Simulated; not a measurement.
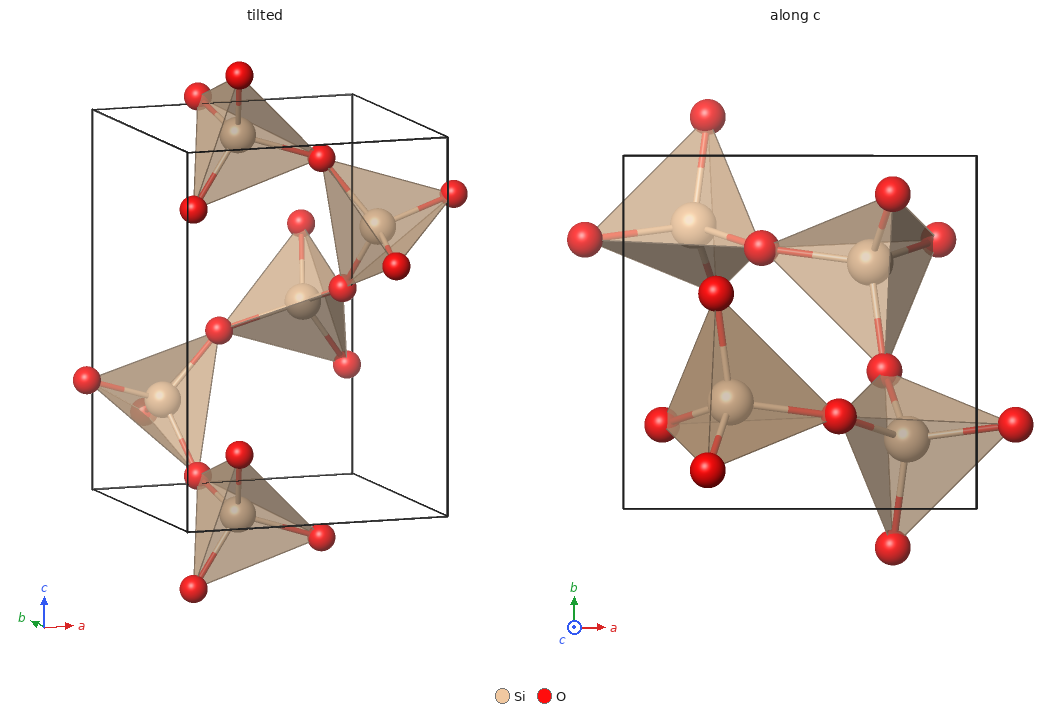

An orthographic polyhedral view of the structure, slightly off an axis and along the c axis. Thin lines show the simulation cell, with boundary atoms drawn in all their periodic places. Some neighbours outside the box are added.

The input file of the run:
```yaml
crystal:
  lattice:
    - [4.9791963789, 0.0, 0.0]
    - [0.0, 4.9791963789, 0.0]
    - [0.0, 0.0, 6.9149501424]
  atoms:
    - { symbol: Si, position: [0.6975454648, 0.6975454648, 0.5] }
    - { symbol: Si, position: [0.8024545352, 0.1975454648, 0.75] }
    - { symbol: Si, position: [0.1975454648, 0.8024545352, 0.25] }
    - { symbol: Si, position: [0.3024545352, 0.3024545352, 0.0] }
    - { symbol: O, position: [0.8907366699, 0.7618304501, 0.3185486099] }
    - { symbol: O, position: [0.1092633301, 0.2381695499, 0.8185486099] }
    - { symbol: O, position: [0.7618304501, 0.8907366699, 0.6814513901] }
    - { symbol: O, position: [0.2618304501, 0.6092633301, 0.0685486099] }
    - { symbol: O, position: [0.2381695499, 0.1092633301, 0.1814513901] }
    - { symbol: O, position: [0.3907366699, 0.7381695499, 0.4314513901] }
    - { symbol: O, position: [0.6092633301, 0.2618304501, 0.9314513901] }
    - { symbol: O, position: [0.7381695499, 0.3907366699, 0.5685486099] }
kpoints:
  mp_grid: { grid: [4, 4, 2] }
  band_path:
    path:
      - [0.0, 0.0, 0.0]
      - [0.0, 0.5, 0.0]
      - [0.5, 0.5, 0.0]
      - [0.0, 0.0, 0.5]
      - [0.0, 0.5, 0.5]
      - [0.5, 0.5, 0.5]
    npoints: 1
hamiltonian:
  xc: hse06
scf:
  occupations: { method: fixed }
  n_extra_bands: 7
output:
  forces: true
  stress: true
  eigenvalues: true
  write_density: true
  write_potential: true
  elf: true
  volumetric_format: npy
```

Theory: DFT, HSE06, plane waves, PAW. Numerical settings: an energy cutoff of 420 eV, a 4×4×2 k-point grid, no spin polarisation.

Is the electronic structure metallic or gapped?

Answer. An insulator at this level, with a gap of 7.51 eV, direct.

What is the computed pressure?

Answer. The computed pressure is 0.0 GPa, close to zero.

Its origin is a structure listed in the Materials Project. Earlier steps of the study, as a rule a relaxation of our own, may have changed the cell and positions, so they can lie some per cent off the listed ones. It was the input of a calculation with the program.

The HSE06 single point behind this (12 atoms in its input) took 95 s of wall time on one NVIDIA H100 GPU, with 2 threads of AMD EPYC 7R13 (Zen 3). The host was shared, and the program was a development build.
